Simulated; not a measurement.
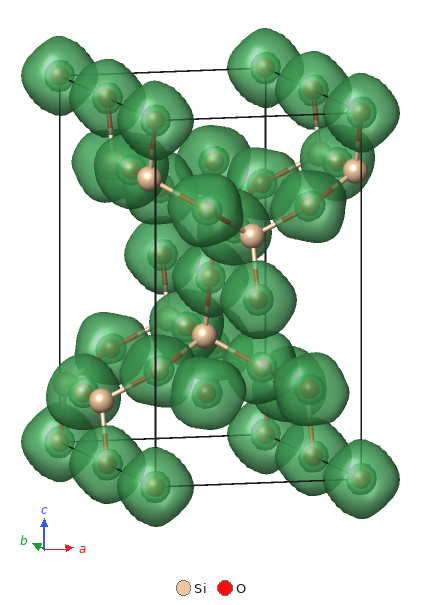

Figure. SiO2. Isosurface of the electron localisation function at 0.7 (green), seen slightly off an axis. Core shells and regions of very low density are left out. Sticks mark near contacts.

Space group Imma; a structure from a database of computed crystals, not necessarily the ambient phase; changed on purpose from its base cell (volume × 0.91, shape and atoms relaxed).

Method: DFT PBE, scalar-relativistic, plane waves, PAW.

In a PAW calculation such maps are meaningful between the atoms, not at the nuclei.

### What do the ELF domains correspond to?

The ELF exceeds this value in 16 regions on O in which the atom's valence shell and bonds are merged, counted in one cell of 24 atoms. Regions shared between cells count once. Along the contacts the grid gives the following. Si–O (1.61 Å): the ELF peaks at about 0.85 between the atoms, as expected for a polar covalent bond.

### Does the calculation give a band gap?

It is gapped, with a Kohn–Sham gap of 5.4 eV at the computed k-points, an upper bound to the gap of this method.

Run time: the PBE fixed-volume relaxation behind this (12 atoms in its input) took 2.2 min of wall time on 2 threads of Arm Neoverse V1, with a peak memory of 0.67 GiB. The host was shared, so the time is rough. The program was a development build.
